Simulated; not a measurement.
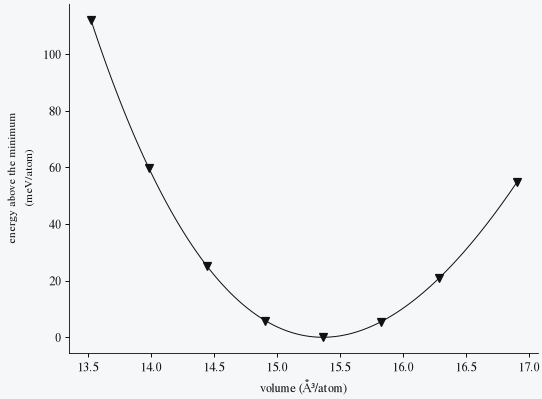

The figure shows the energy above the minimum against volume for Ti₆O, space group P-31m (No. 162).

Structure:
```cif
data_structure
_symmetry_space_group_name_H-M 'P 1'
_symmetry_Int_Tables_number 1
_cell_length_a 5.1143
_cell_length_b 5.1143
_cell_length_c 4.7492
_cell_angle_alpha 90.000
_cell_angle_beta 90.000
_cell_angle_gamma 120.000
_cell_volume 107.58
loop_
_atom_site_label
_atom_site_type_symbol
_atom_site_fract_x
_atom_site_fract_y
_atom_site_fract_z
_atom_site_occupancy
Ti1 Ti 0.33120 0.00000 0.26018 1
Ti2 Ti 0.00000 0.33120 0.26018 1
Ti3 Ti 0.66880 0.66880 0.26018 1
Ti4 Ti 0.00000 0.66880 0.73982 1
Ti5 Ti 0.66880 0.00000 0.73982 1
Ti6 Ti 0.33120 0.33120 0.73982 1
O1 O 0.00000 0.00000 0.00000 1
```

Computed with an electronic-structure code: third-order Birch-Murnaghan fit to density functional energies at scaled volumes of the given relaxed cell, shape and atoms relaxed at each volume (as far as symmetry leaves them free); energies count from the fitted minimum; plane waves with PAW datasets, Γ-centred k mesh. Level: PBE, no spin polarisation.

- wave cutoff: 420 eV
- k mesh: 12×12×8
- occupations: Gaussian
- smearing width: 0.1 eV

From this curve and the settings, what does the calculation give for the pressure at the same points?

The pressure falls from 21.66 GPa at volume 13.524 Å³/atom to −10.47 GPa at 16.905 Å³/atom, and changes sign near 15.37 Å³/atom.

```tsv
volume (Å³/atom)	pressure (GPa)
13.524	21.66
13.985	15.00
14.446	9.26
14.907	4.29
15.368	-0.01
15.829	-3.71
16.290	-6.90
16.905	-10.47
```

Caveats: no spin polarisation, a magnetic state may lie lower.

Wall time of the runs with 7 atoms in the input, where recorded: PBE cell relaxation, 49 s; PBE fixed-volume relaxation (7 runs), 41 to 70 s each. They ran on one thread of AMD EPYC 9R45 (Zen 5). Launch command: `dft run input.yaml --threads 1 --pin off --max-ram 2560MiB --backend cpu --events-out ev --progress --plain --runs-dir out`. The times give a sense of scale, and aren't a controlled comparison. The hosts were shared, and the program was a development build.
